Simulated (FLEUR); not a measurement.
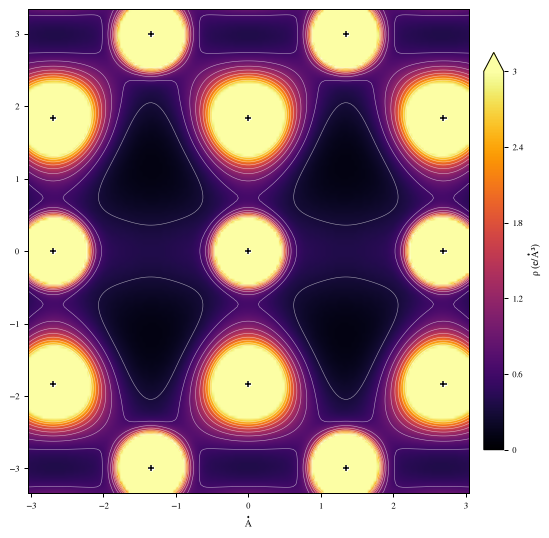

The total electron density on a plane through atoms (crosses mark nuclei in the plane).

All numbers below come from Kohn-Sham DFT of a periodic cell, LDA, all-electron in FLEUR.

Candidates:
A. BaBrF, a = 4.51 Å, b = 4.51 Å, c = 7.44 Å, α = 90.00°, β = 90.00°, γ = 90.00°. Space group P4/nmm.
B. SiO$_{2}$, a = 4.23 Å, b = 4.23 Å, c = 2.69 Å, α = 90.00°, β = 90.00°, γ = 90.00°. Space group P4₂/mnm; a cell that goes back to a database of computed crystals (as listed there, or changed since), not necessarily the ambient phase.

> Which system is this?

Candidate B: SiO$_{2}$ on the (11̄0) plane of the conventional cell, which holds Si and O. Si–O (1.78 Å): the density is about 0.94 e/Å³ at the midpoint. Si–O (1.84 Å): the density is about 0.8 e/Å³ at the midpoint.

Run times: of two timed runs behind this (LDA band structure; inputs of 6 atoms), the shorter took 3 min of wall time and the longer 3.3 min, on 4 MPI ranks of Arm Neoverse V1 or Arm Neoverse V2. The hosts were shared with other jobs.
